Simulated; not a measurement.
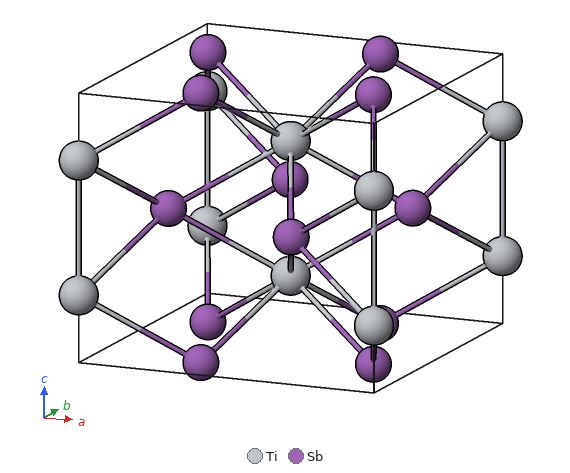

The crystal in a ball-and-stick representation, seen slightly off an axis. Lines trace the edges of the conventional unit cell. Cell: a = 6.64 Å, b = 6.64 Å, c = 5.71 Å, α = 90.00°, β = 90.00°, γ = 90.00°.

It goes back to a measured structure from the Crystallography Open Database. Earlier steps of the study may have refined or changed the cell and positions. An electronic-structure calculation with the program was run on it.

### Explain the picture.

Its composition is TiSb2. It belongs to space group I4/mcm (No. 140) and has a body-centred tetragonal lattice. Counting shared atoms by their share gives 4 Ti, 8 Sb, or 12 atoms. Each Ti is bonded to eight Sb and two Ti (about 2.9 Å to Sb, 2.9 Å to Ti). The coordination shell of Sb holds four Ti and one Sb (about 2.9 Å to Ti, 2.9 Å to Sb). The bonds build a three-dimensional framework.

Method: DFT PBEsol, scalar-relativistic, plane waves, PAW; a kinetic-energy cutoff of 420 eV, k-points about 0.18 Å⁻¹ apart, Gaussian smearing of 0.1 eV, no spin polarisation.

### Does it come out as a metal, or with a gap?

No gap: in this calculation bands cross the Fermi level.

### Predict the Bader charges.

Ti +0.98 e; Sb -0.49 e.

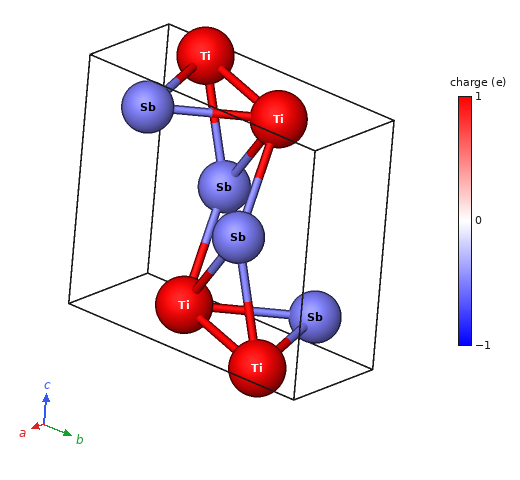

The atoms coloured by those charges. The run's cell of 6 atoms is drawn, so axes and origin can differ from the first picture.

### Do the forces and the stress vanish for this geometry?

Yes. The largest force is 0.01 eV/Å. The pressure is 0.0 GPa, close to zero.

Time and hardware: a run of the PBEsol single point behind this (6 atoms in its input) took 83 s (wall time) on 2 threads of Arm Neoverse V1, with a peak memory of 0.89 GiB. Launch command: `dft run input.yaml --threads 2 --pin off --max-ram 5120MiB --backend cpu --events-out ev --progress --plain --runs-dir out`. The host was shared, and the program was a development build.
